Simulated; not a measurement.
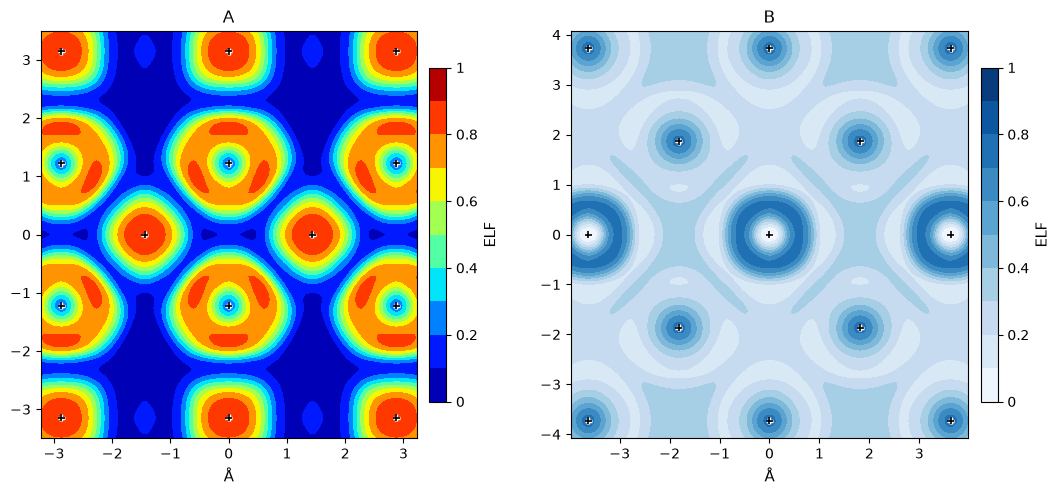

The electron localisation function of 2 systems, each on a plane through atoms (crosses mark nuclei in the plane).

Level of theory: DFT PBE, scalar-relativistic, plane waves, PAW.

System 1: TaNi₃, the (100) plane of the conventional cell. Space group I4/mmm; computed pressure about 2 GPa in this cell; the program warned that a starting moment wasn't kept; spin-polarised, but the moments vanished.

```cif
data_structure
_symmetry_space_group_name_H-M 'P 1'
_symmetry_Int_Tables_number 1
_cell_length_a 3.6270
_cell_length_b 3.6270
_cell_length_c 7.4550
_cell_angle_alpha 90.000
_cell_angle_beta 90.000
_cell_angle_gamma 90.000
_cell_volume 98.07
loop_
_atom_site_label
_atom_site_type_symbol
_atom_site_fract_x
_atom_site_fract_y
_atom_site_fract_z
_atom_site_occupancy
Ta1 Ta 0.00000 0.00000 0.00000 1
Ta2 Ta 0.50000 0.50000 0.50000 1
Ni1 Ni 0.00000 0.50000 0.25000 1
Ni2 Ni 0.50000 0.00000 0.75000 1
Ni3 Ni 0.50000 0.00000 0.25000 1
Ni4 Ni 0.00000 0.50000 0.75000 1
Ni5 Ni 0.00000 0.00000 0.50000 1
Ni6 Ni 0.50000 0.50000 0.00000 1
```

System 2: MnO₂, the (11̄0) plane of the conventional cell. Space group P4₂/mnm; the program warned that this state isn't the lowest known; spin-polarised.

```yaml
crystal:
  lattice:
    - [4.44965, 0.00000, 0.00000]
    - [0.00000, 4.44965, 0.00000]
    - [0.00000, 0.00000, 2.87709]
  atoms:
    - { symbol: Mn, position: [0.00000, 0.00000, 0.00000] }
    - { symbol: Mn, position: [0.50000, 0.50000, 0.50000] }
    - { symbol: O, position: [0.30545, 0.30545, 0.00000] }
    - { symbol: O, position: [0.19455, 0.80545, 0.50000] }
    - { symbol: O, position: [0.69455, 0.69455, 0.00000] }
    - { symbol: O, position: [0.80545, 0.19455, 0.50000] }
```

Question: Which map belongs to which system?

Answer: Panel A is system 2, MnO₂: the plane holds Mn and O. Mn–O (1.89 Å): the ELF peaks at about 0.80 in the valence shell of O, 0.6 Å from its nucleus, and is about 0.25 at the midpoint: no localised pair shows between them. Panel B is system 1, TaNi₃: the plane holds Ta and Ni.

Time and hardware: of two timed runs behind this (inputs of 4 to 6 atoms), the shorter took 50 s of wall time and the longer 2.6 min, on 1 to 2 threads of Arm Neoverse V2. Among them: PBE single point, 2.6 min on one thread. Launch command of the longer: `dft run input.yaml --threads 1 --pin off --max-ram 2560MiB --backend cpu --events-out ev --progress --plain --runs-dir out`. The hosts were shared, so the times are rough. The program was a development build.
